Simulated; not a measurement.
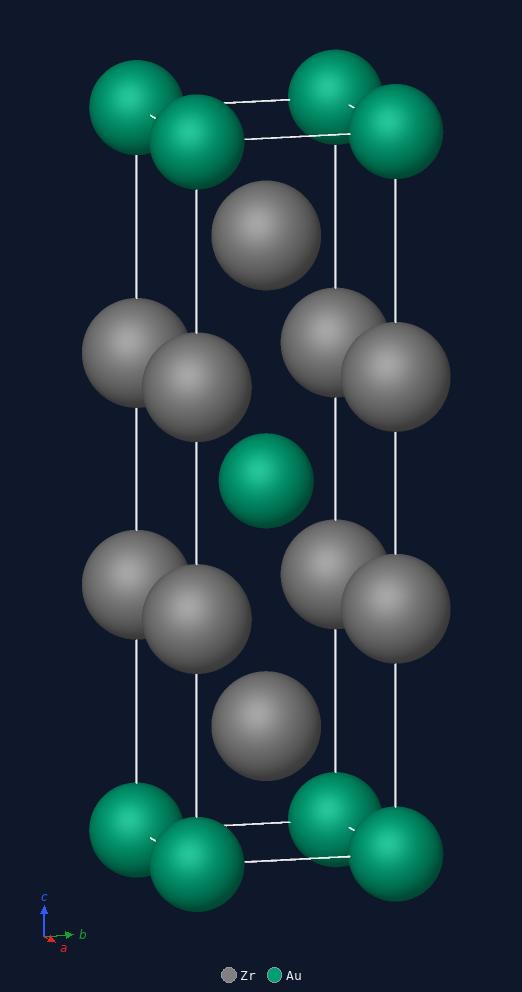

The crystal in a spheres-only representation, seen slightly off an axis. The lines enclose the conventional unit cell; boundary atoms appear with their images.

Zr2Au, space group I4/mmm (No. 139), a = 3.309 Å, b = 3.309 Å, c = 11.685 Å, α = 90.00°, β = 90.00°, γ = 90.00°. Starting structure: a structure as deposited in the Crystallography Open Database. Earlier steps of the study may have refined or changed the cell and positions. The program was used for an electronic-structure calculation on it.

This one geometry was computed with an electronic-structure code (DFT, plane waves, PAW) at three levels of theory: PBE, PBEsol and r2SCAN.

> Which level gives the highest pressure at this volume, and what does that say about its equilibrium volume?

Highest: PBE (0.0 GPa), which points to the largest equilibrium volume. Lowest, with the smallest volume: PBEsol (-4.8 GPa). Levels within 0.5 GPa of each other can't be told apart.

> How does the band gap change with the level of theory?

All levels give a metal.

> Collect the results in a table.

| level | cutoff (eV) | k-mesh of the run's cell | gap (eV) | pressure (GPa) |
| --- | --- | --- | --- | --- |
| PBE | 420 | 18×18×18 | metal | 0.0 |
| PBEsol | 420 | 18×18×18 | metal | -4.8 |
| r2SCAN | 500 | 18×18×18 | metal | -1.1 |

Gaps are taken on the k-mesh, the band path or extra points of each run.

Wall times with 3 atoms in the input: PBEsol single point, 2.4 min; PBE single point, 2.5 min; r2SCAN single point, 4.9 min. They ran on one thread of Arm Neoverse V2. Launch command: `dft run input.yaml --threads 1 --pin off --max-ram 2560MiB --backend cpu --events-out ev --progress --plain --runs-dir out`. This isn't a like-for-like benchmark. The hosts were shared, and the program was a development build.
